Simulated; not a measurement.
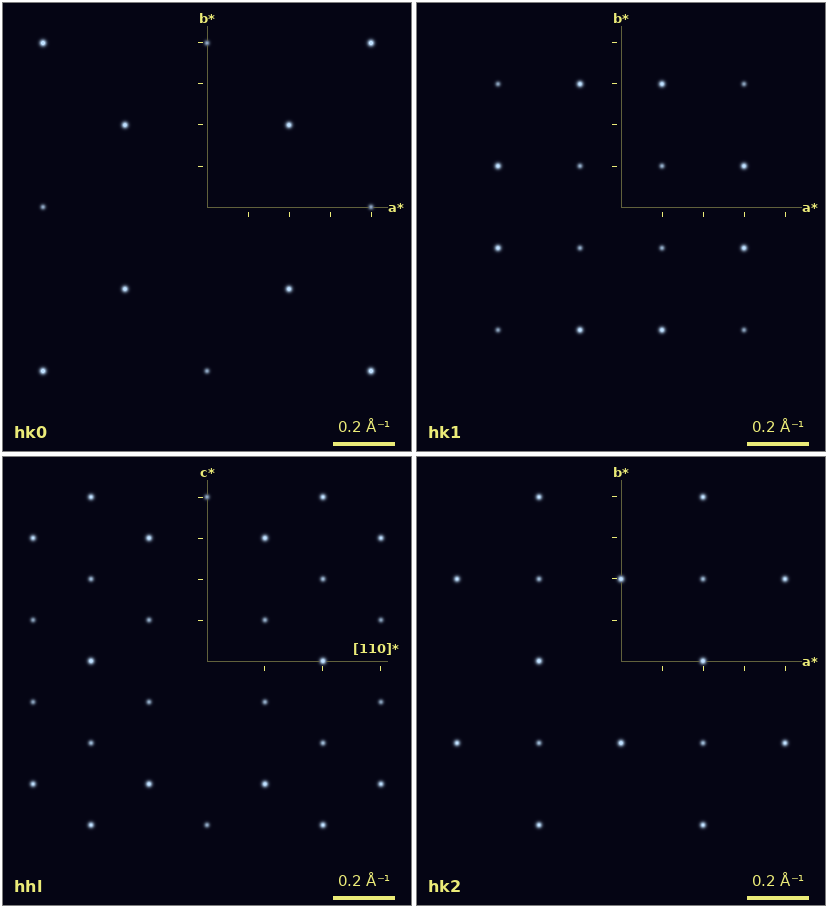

Simulated precession-type sections (X-rays; kinematic intensities, B = 0.5 Å²). The ticks mark integer indices of the conventional cell.

The compound is HfV2. Structure: the input geometry of an electronic-structure calculation (not necessarily at equilibrium).

Read the reciprocal cell and give the direct cell.

Answer. a* = 0.135, b* = 0.135, c* = 0.135 Å⁻¹; the cell is cubic with a = 7.40 Å.

Which reflection conditions do the layers show?

Answer. Reflections are present only under these conditions. hkl: h + k = 2n, h + l = 2n; hk0: h = 2n, h + k = 4n; hhl: h + l = 2n; h00: h = 4n. The lattice is face-centred (F). Further gaps, such as 4 4 2, come from atoms on special positions, not from the group's general conditions.

Which space groups fit?

Answer. The intensities have Laue symmetry m-3m (the hk0 layer shows 4mm, hk1 shows 4mm). With these conditions only Fd-3m (No. 227) fits.

Timing: the calculation behind this (6 atoms in its input) took 15 s (wall time) on 2 threads (processor not recorded). The program was a development build.
